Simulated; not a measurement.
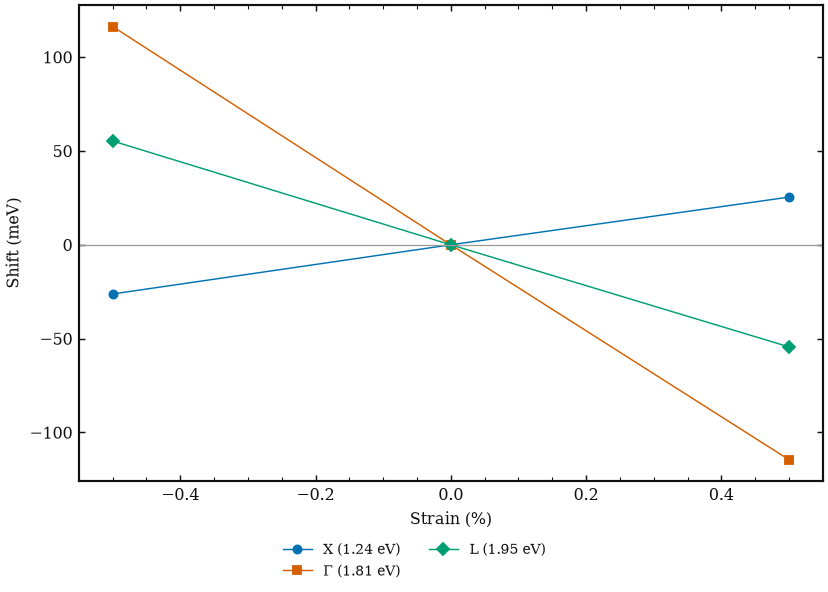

Shifts of the lowest conduction level at the points named, against the centre of the valence top at Γ (unstrained energies in the legend).

System: zincblende AlAs, space group F-43m, 2 atoms in the primitive cell, in a cell relaxed beforehand; cubic a = 5.675 Å. Here all lengths are changed by ±0.5 %, and the atoms are carried along without relaxing. Level of theory: PBEsol, all-electron LAPW, spin-orbit coupling, no magnetisation, 8×8×8 k mesh.

**How fast does each conduction level move?**

For each 1 % of strain: +52 meV at X, −231 meV at Γ and −110 meV at L. Over dlnV = 3 % that gives deformation potentials of +1.7 eV at X, −7.7 eV at Γ and −3.7 eV at L, against the valence top.

LDA, GGA and most meta-GGA functionals understate gaps.

Run times: 3 timed runs behind this (inputs of 2 atoms) took 20 to 21 s of wall time each, on one thread of AMD EPYC 9R45 (Zen 5). The hosts were shared, and the program was a development build.
